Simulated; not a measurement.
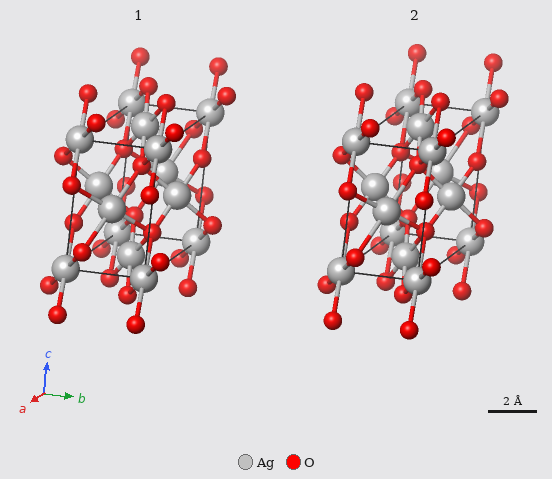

Two geometries of solid AgO (set up in P2_1/c), drawn at one scale. One is the start of a relaxation, the other its converged end. Style: ball-and-stick. Shown: the cell of the calculation, slightly off an axis.

Computed with an electronic-structure code, Kohn-Sham DFT of a periodic cell, PBEsol, DFT+U, built-in PAW. (plane-wave cutoff 420 eV; k-point mesh 5 × 8 × 5; occupations fermi-dirac; smearing width 0.05 eV; no spin polarisation; U = 8 eV on Ag d; cell and atoms relaxed; force threshold 0.01 eV/Å; at most 40 steps)

Question: Which of the two is the end point?

Answer: Structure 1 is the relaxed one. The run lets cell and atoms move. The largest moves relative to the cell, 0.12 Å, are those of O atoms. Ag stays in place. The drawn cell changes as follows: a 5.852 → 5.780 Å (−1.2 %), b 3.467 → 3.557 Å (+2.6 %), c 5.484 → 5.477 Å (−0.1 %), β 107.7° → 105.8°; the volume changes by +2.2 %. Among the contacts that change: Ag–O 2.693 → 2.546 Å, Ag–O 2.147 → 2.240 Å, Ag–O 2.008 → 2.055 Å, Ag–O 2.036 → 2.054 Å. Bond angles that change, for instance: Ag–O–Ag 109.8° → 104.3°. The space group stays P2_1/c (No. 14). After 6 accepted moves (8 points after the start) the energy has fallen by 15.4 meV per atom. The largest force component goes from 0.38 to 0.0052 eV/Å. The pressure goes from 4.62 to 0.00 GPa. At 2 points the geometry stayed and the basis and grid were re-selected for the new cell (energy shift of 1.2 meV per atom at most each time). The run took 66 s on 4 threads of Arm Neoverse V1, on a shared host, peak memory 0.83 GiB.
